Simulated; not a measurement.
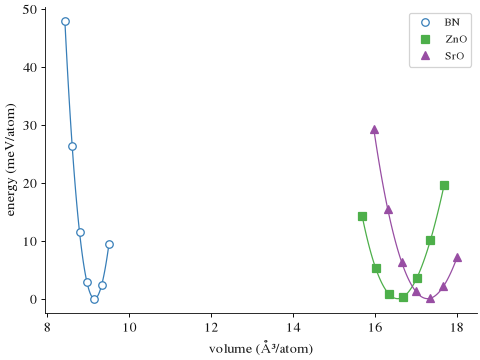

Computed with an electronic-structure code: all-electron LAPW DFT, no spin polarisation; energies at scaled volumes of the given cell, shape and fractions fixed, counted from the fit's minimum, third-order Birch-Murnaghan fit. Level: PBE.

- occupations: Fermi–Dirac
- smearing width: 0.05 eV
- potentials: all electron LAPW, scalar relativistic

**Figure.** Energy against volume, with one curve for each compound, for BN, SrO and ZnO (all in space group P6_3/mmc (No. 194)).

Settings that differ: BN: k mesh 12×12×4; ZnO: k mesh 9×9×4; SrO: k mesh 9×9×5.

The fitted equilibrium volumes, smallest first, are BN 9.153, ZnO 16.558, SrO 17.288 Å³/atom. The fitted bulk moduli, smallest first, are SrO 81.6, ZnO 91.1, BN 236.3 GPa.

Keep in mind: the atomic fractions, and in a volume scan the shape, are frozen while scaling, which makes layered, chain and framework solids too stiff.

Time and hardware: 3 timed runs behind this (PBE equation of state; inputs of 4 atoms) took 90 s to 3.2 min of wall time each, on 2 threads of Arm Neoverse N1 or Arm Neoverse V1. The hosts were shared, and the program was a development build.
